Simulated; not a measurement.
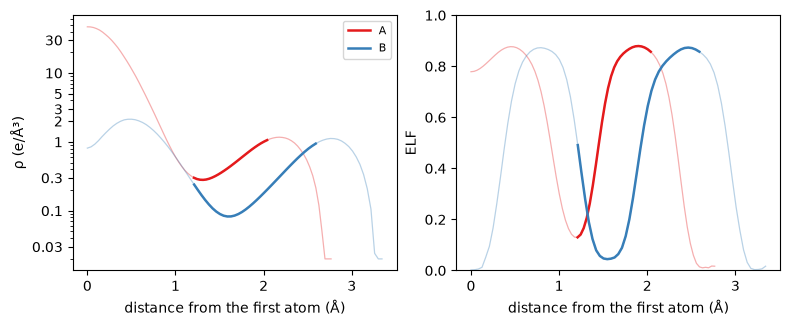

RbLuS2. Valence pseudo-density and ELF along straight lines between neighbouring atoms. Thin, pale parts lie inside the atomic spheres.

Space group R-3m; not relaxed (largest force 0.4 eV/Å); computed pressure about −3 GPa in this cell.

Method: DFT, PAW plane waves, r2SCAN.

Core electrons are frozen (PAW), and the valence fields are smoothed inside the atomic spheres.

> Which curve belongs to which contact (Lu–S and Rb–S)? The first atom named is at distance zero.

Curve A: Lu–S (2.77 Å): the density is about 0.29 e/Å³ at the midpoint; the ELF peaks at about 0.90 in the valence shell of S, 0.9 Å from its nucleus, and is about 0.35 at the midpoint. Curve B: Rb–S (3.34 Å): ρ at the midpoint is about 0.09 e/Å³; the ELF peaks at about 0.85 in the valence shell of S, 0.9 Å from its nucleus, and drops to about 0.05 between the two atoms; an ionic contact with no shared pair.

The run behind this (4 atoms in its input) took 53 s of wall time on one thread of Intel Xeon 6975P-C (Granite Rapids), with a peak memory of 1.6 GiB. The host was shared, and the program was a development build.
